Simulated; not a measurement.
## BaAu₂ in space group P6/mmm: the states at the Fermi level

Input file:

```yaml
crystal:
  lattice:
    - [4.804, 0.0, 0.0]
    - [-2.402, 4.16038604, 0.0]
    - [0.0, 0.0, 4.119]
  atoms:
    - { symbol: Ba, position: [0.0, 0.0, 0.0] }
    - { symbol: Au, position: [0.33333333, 0.66666667, 0.5] }
    - { symbol: Au, position: [0.66666667, 0.33333333, 0.5] }
basis:
  ecutwfc: 420
kpoints:
  mp_grid: { grid: [12, 12, 10] }
hamiltonian:
  xc: pbesol
scf:
  occupations: { method: gaussian, width: 0.05 }
output:
  forces: true
  eigenvalues: true
  eigenstates:
    nscf_kmesh: { grid: [24, 24, 24] }
    top_band: c6
    de_dk: true
    localisation: true
  stress: true
checkpoint:
  write: ck
  compress: false
  write_wavefunctions: false
  write_every: 100000
```

Run with:

```sh
dft run input.yaml --threads 1 --pin off --max-ram 3072MiB --backend cpu --events-out ev --progress --plain --runs-dir out
```

Computed with an electronic-structure code, DFT PBEsol, scalar-relativistic, plane waves, PAW; levels and slopes on a dense k mesh at the converged density. No spin polarisation. The levels come from a k mesh of 24×24×24 points. Cell and positions as given, without relaxation.

Part 1: The sheets

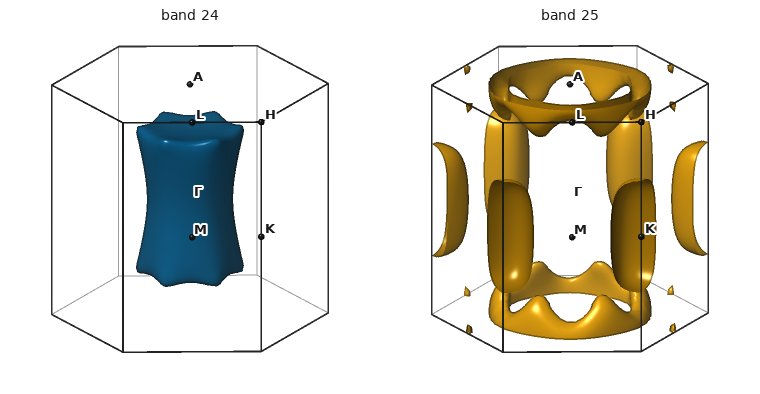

Fermi surface of this crystal. Each panel holds one band. The brighter face of a sheet looks towards empty states.

Question: What does each sheet look like, and where are the electron and hole pockets?

Answer: Two bands cross the Fermi level; this is a three-dimensional metal.

Band 24: one hole pocket centred at Γ (8.4 % of the zone).
Band 25: two electron pockets centred at K (each 2.8 % of the zone), one electron pocket in a ring or shell around A (2.8 % of the zone) and specks under 0.04 % of the zone, which the mesh doesn't resolve and which may come from the interpolation.
A pocket cut by a face of the zone is counted once with the part on the opposite face.

Question: What does the calculation give for N(E_F) and the Drude plasma frequency?

Answer: The density of states at the Fermi level is 0.88 states/eV per primitive cell. The intraband plasma frequencies along the cartesian axes x, y and z of the cell as given are 4.4, 4.4 and 3.1 eV.

Part 2: Nesting

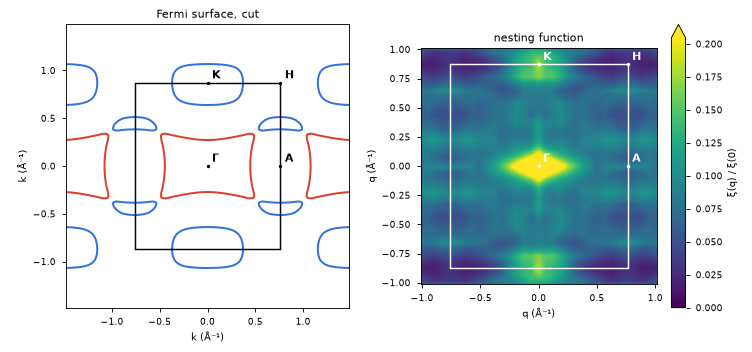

This crystal: a cut of the Fermi surface and the nesting function ξ(q) = Σ δ(ε_k) δ(ε_k+q) over all sheets (each δ a Gaussian as wide as the level changes between mesh points, at least 0.03 eV; heights depend on it), both in the plane through Γ, A and K.

Question: Where does the nesting function have its highest maximum apart from q = 0?

Answer: The highest maximum lies at K, at q = (0.33, 0.33, 0.00) in units of the primitive reciprocal vectors. It reaches 0.19 of the value at q = 0, against a mean of 0.09. A peak of ξ alone doesn't prove an instability there.

Part 3: Weight on the atoms

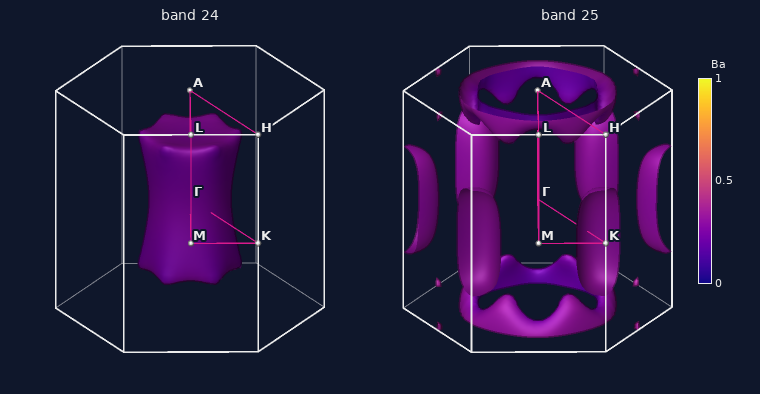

Fermi surface of this crystal, coloured by the weight of the states on Ba (Voronoi cells).

Question: How much Ba character do the sheets have, and what else?

Answer: Band 24: Au (74 %) and Ba (26 %). Band 25: Au (70 %) and Ba (30 %).

Part 4: Speeds

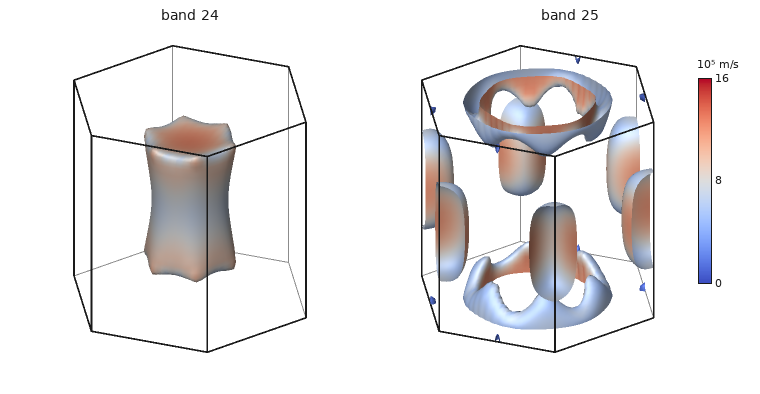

Fermi surface of this crystal, coloured by the Fermi speed.

Question: How fast are the electrons on each sheet?

Answer: Band 24: 7.1 to 12 × 10⁵ m/s over most of the sheet, 8.6 × 10⁵ m/s on average over states. Band 25: 5.3 to 12 × 10⁵ m/s over most of the sheet, 7.1 × 10⁵ m/s on average over states.

Question: Which of these bands adds most to the density of states at the Fermi level?

Answer: Band 25, with 0.60 of 0.88 states/eV per cell.

Part 5: Cuts and bands

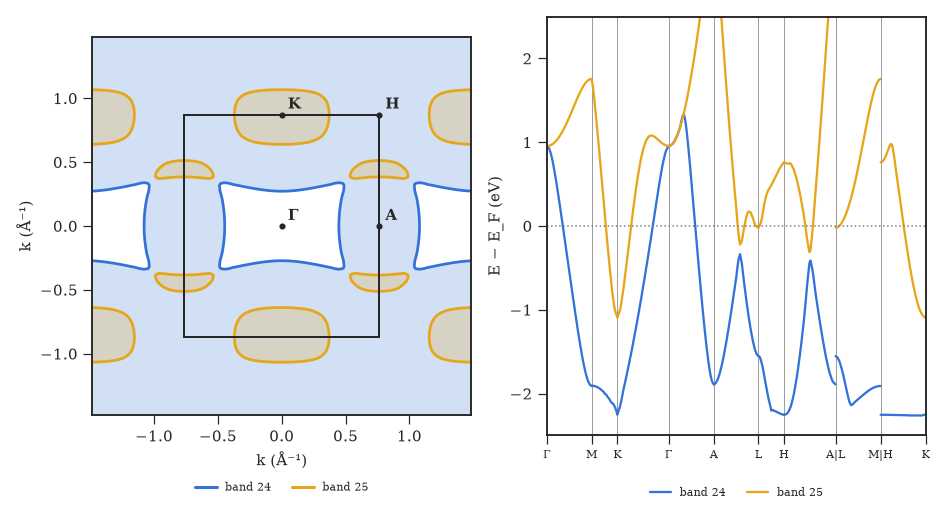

This crystal: cut through the Fermi surface in the plane through Γ, A and K, filled states shaded, and the bands that cross the Fermi level.

Question: For each band, read its level at the labelled points (eV from the Fermi level).

Answer:
| band | Γ | A | K | H | M | L |
| --- | --- | --- | --- | --- | --- | --- |
| band 24 | +0.95 | −1.89 | −2.25 | −2.25 | −1.91 | −1.55 |
| band 25 | +0.95 | above | −1.09 | +0.76 | +1.75 | −0.02 |

Negative values are filled states; "above" and "below" lie outside the plotted window.

Part 6: Quantum oscillations

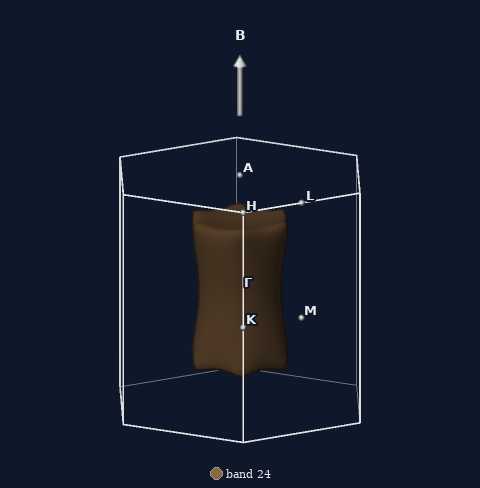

A band of this crystal with a closed pocket at the Fermi level (other bands may have more); the arrow B points along [001]. One band is drawn. The brighter face of a sheet looks towards empty states. Conventional cell: a = 4.80 Å, b = 4.80 Å, c = 4.12 Å, α = 90.00°, β = 90.00°, γ = 120.00°.

Question: Estimate the largest cross-section normal to [001], and the quantum-oscillation frequency for a field along [001], of the pocket of band 24 at Γ.

Answer: The hole pocket of band 24 at Γ: about 0.31 Å⁻², so F = ħA/2πe ≈ 3.2 kT; it holds 0.17 holes per cell.

Spin-orbit coupling is left out; with Ba and Au it can split, shift or remove sheets. Necks and pockets thinner than about two mesh steps aren't resolved, so separate pockets may in truth be joined.

Time for the whole run: 87 s on 1 thread of Arm Neoverse V2 (shared host), peak memory 1.1 GiB.
